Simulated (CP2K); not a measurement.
## A series of single points on BaTe

System: BaTe (Fm-3m, 2 atoms in the cell).
Method: Kohn-Sham DFT of a periodic cell, LDA, GTH-PADE with UZH-TZVP basis, no spin polarisation (CP2K 2026.2).

The 6 runs differ only in the geometry, by an even scaling of the cell at fixed fractional positions. The structure derives from an entry of the Crystallography Open Database.

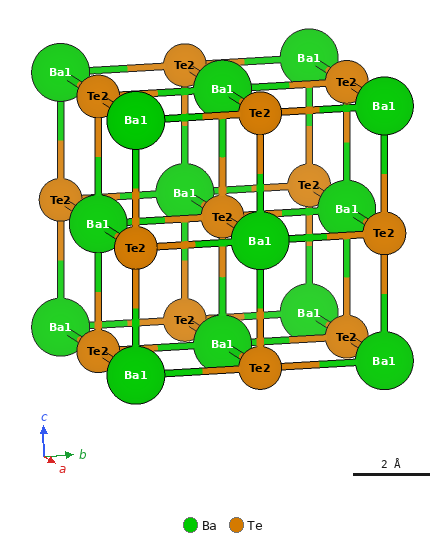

Figure 1. The structure of run 4 (ball-and-stick view of the cell 4 times as large as that of the calculation, set on its symmetry axes, seen slightly off an axis; atoms are numbered from 1 in the order of the input).

**Input of run 4**
```
&GLOBAL
  PROJECT bate_eos
  RUN_TYPE ENERGY_FORCE
  PRINT_LEVEL LOW
&END GLOBAL
&FORCE_EVAL
  METHOD QS
  STRESS_TENSOR ANALYTICAL
  &DFT
    BASIS_SET_FILE_NAME BASIS_MOLOPT_UZH
    POTENTIAL_FILE_NAME GTH_POTENTIALS
    WFN_RESTART_FILE_NAME previous-RESTART.kp
    &MGRID
      CUTOFF 450
      REL_CUTOFF 60
      NGRIDS 5
    &END MGRID
    &QS
      METHOD GPW
      EPS_DEFAULT 1.0E-10
    &END QS
    &KPOINTS
      SCHEME MONKHORST-PACK 7 7 7
      GAMMA_CENTERED T
      SYMMETRY T
      SYMMETRY_BACKEND SPGLIB
    &END KPOINTS
    &SCF
      SCF_GUESS RESTART
      EPS_SCF 1.0E-6
      MAX_SCF 100
      ADDED_MOS 10
      CHOLESKY OFF
      EPS_EIGVAL 1.0E-7
      &DIAGONALIZATION ON
        ALGORITHM STANDARD
      &END DIAGONALIZATION
      &MIXING ON
        METHOD BROYDEN_MIXING
        ALPHA 0.4
        BETA 1.5
        NBUFFER 8
      &END MIXING
      &SMEAR ON
        METHOD FERMI_DIRAC
        ELECTRONIC_TEMPERATURE [K] 300.557
      &END SMEAR
    &END SCF
    &XC
      &XC_FUNCTIONAL
        &LDA_X
        &END LDA_X
        &LDA_C_PW
        &END LDA_C_PW
      &END XC_FUNCTIONAL
    &END XC
    &PRINT
      &KPOINTS ON
      &END KPOINTS
      &MULLIKEN ON
      &END MULLIKEN
      &MO ON
        ENERGIES T
        OCCUPATION_NUMBERS T
        &EACH
          QS_SCF 0
        &END EACH
        ADD_LAST NUMERIC
      &END MO
    &END PRINT
  &END DFT
  &SUBSYS
    &CELL
      A 4.8544060543 0.0000000000 0.0000000000
      B 2.4272030271 4.2040389632 0.0000000000
      C 2.4272030271 1.4013463211 3.9636059458
      PERIODIC XYZ
    &END CELL
    &COORD
      SCALED
      Ba  0.0000000000 0.0000000000 0.0000000000
      Te  0.5000000000 0.5000000000 0.5000000000
    &END COORD
    &KIND Ba
      BASIS_SET TZVP-MOLOPT-PBE-GTH-q10
      POTENTIAL GTH-PADE-q10
    &END KIND
    &KIND Te
      BASIS_SET TZVP-MOLOPT-PBE-GTH-q6
      POTENTIAL GTH-PADE-q6
    &END KIND
    &PRINT
      &ATOMIC_COORDINATES ON
      &END ATOMIC_COORDINATES
      &CELL ON
      &END CELL
    &END PRINT
  &END SUBSYS
  &PRINT
    &FORCES ON
    &END FORCES
    &STRESS_TENSOR ON
    &END STRESS_TENSOR
  &END PRINT
&END FORCE_EVAL
```

Command:
```bash
OMP_NUM_THREADS=1 cp2k.psmp -i bate_eos.inp -o bate_eos.out
```

Run 5 differs from it as follows:
```diff
-      A 4.8544060543 0.0000000000 0.0000000000
-      B 2.4272030271 4.2040389632 0.0000000000
-      C 2.4272030271 1.4013463211 3.9636059458
+      A 4.8859290548 0.0000000000 0.0000000000
+      B 2.4429645273 4.2313386825 0.0000000000
+      C 2.4429645273 1.4104462275 3.9893443679
```

**Results, with one run withheld**

| run | volume per atom (Å³) | free energy per atom, from the lowest run given (meV) | pressure (GPa) | gap on the mesh (eV) |
| --- | --- | --- | --- | --- |
| 1 | 37.273 | 38.36 | 3.83 | 1.14 |
| 2 | 38.066 | 21.99 | 2.80 | 1.20 |
| 3 | 38.859 | 10.46 | 1.87 | 1.25 |
| 4 | 40.445 | 0.00 | 0.29 | 1.35 |
| 5 | 41.238 | ? | ? | ? |
| 6 | 42.031 | 3.64 | −0.98 | 1.43 |

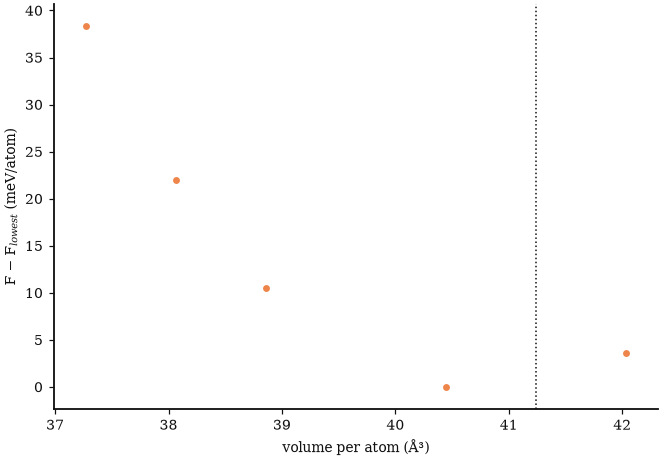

Figure 2. Free energy per atom of the runs given; the dotted line marks run 5.

Estimate the energy of run 5 from the others.

A cubic polynomial in V^(−2/3) (the Birch–Murnaghan form), fitted to the 5 runs given, misses them by under 0.01 meV per atom. With x = V^(−2/3) − 0.08655 Å⁻², it reads F = 6.1917 + 6070.2 x + 1.4252e+06 x² + 3.5817e+06 x³ (meV per atom). At run 5 it gives 0.24 meV per atom, and the run itself gives 0.24. The slope of the fit gives a pressure −dF/dV of −0.38 GPa there, and the run prints −0.38 GPa. The fit has its minimum at 40.781 Å³ per atom, where V d²F/dV² gives 34.9 GPa: the bulk modulus at this level, since symmetry fixes the shape and the positions. The gap on the mesh goes, without turning, from 1.14 eV in run 1 to 1.43 eV in run 6; run 5 has 1.39 eV. These are gaps of this functional on this mesh, which can miss the band edges; they aren't the measured gap.

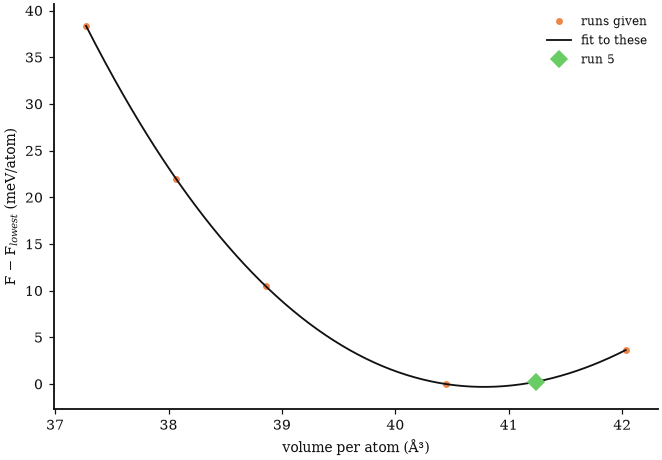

Figure 3. The fit and the withheld run.

**Some lines of the output (run 5)**
```
[...]
 MO| Band gap:            0.187837 a.u.          5.111300 eV
 MO| Band gap:            0.145184 a.u.          3.950650 eV
 MO| Band gap:            0.092614 a.u.          2.520164 eV
 MO| Band gap:            0.064914 a.u.          1.766407 eV
 MO| Band gap:            0.085631 a.u.          2.330139 eV
 MO| Band gap:            0.135073 a.u.          3.675515 eV
 MO| Band gap:            0.185852 a.u.          5.057303 eV
 MO| Band gap:            0.154632 a.u.          4.207758 eV
 MO| Band gap:            0.117648 a.u.          3.201367 eV
 MO| Band gap:            0.108023 a.u.          2.939454 eV
 MO| Band gap:            0.147991 a.u.          4.027036 eV
 MO| Band gap:            0.152679 a.u.          4.154604 eV
 MO| Band gap:            0.182265 a.u.          4.959676 eV
 MO| Band gap:            0.148003 a.u.          4.027378 eV
```

Run times: 6 timed runs behind this (LDA single point; inputs of 2 atoms) took 83 s to 3 min of wall time each (median 2.2 min), on one thread of Intel Xeon Platinum 8259CL (Skylake/Cascade Lake). The hosts were shared, so the times are rough.
